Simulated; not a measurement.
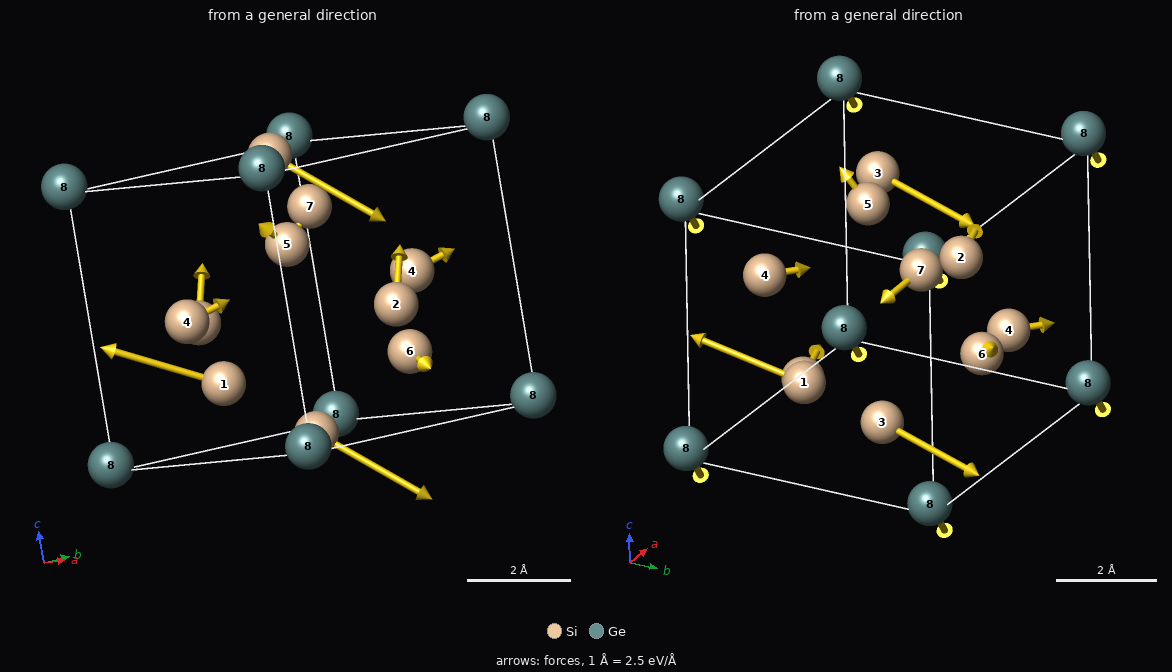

We look at a spheres-only model of the crystal from two general directions. The lines enclose the simulation cell; boundary atoms appear with their images. The arrows are the computed forces on the atoms.

System: Si7Ge. Calculation details: DFT r2SCAN, scalar-relativistic, plane waves, PAW; a plane-wave cutoff of 500 eV, a 6×6×6 sampling of the Brillouin zone, Gaussian smearing of 0.05 eV, no spin polarisation.

Q: Is the structure at rest?

A: No. The atoms still feel forces of up to about 5.6 eV/Å, far above a usual threshold of 0.01 to 0.03 eV/Å.

Q: Mean force by element?

A: Mean magnitudes: about Si 2.8 eV/Å, Ge 3 eV/Å.

The cell started as a structure listed in the Materials Project. The cell was then strained or its atoms displaced on purpose. It was the input of a calculation with the program.

The r2SCAN single point behind this (8 atoms in its input) took 69 s of wall time on 2 threads of Arm Neoverse V2, with a peak memory of 1.1 GiB. The host was shared with other jobs. The program was a development build.
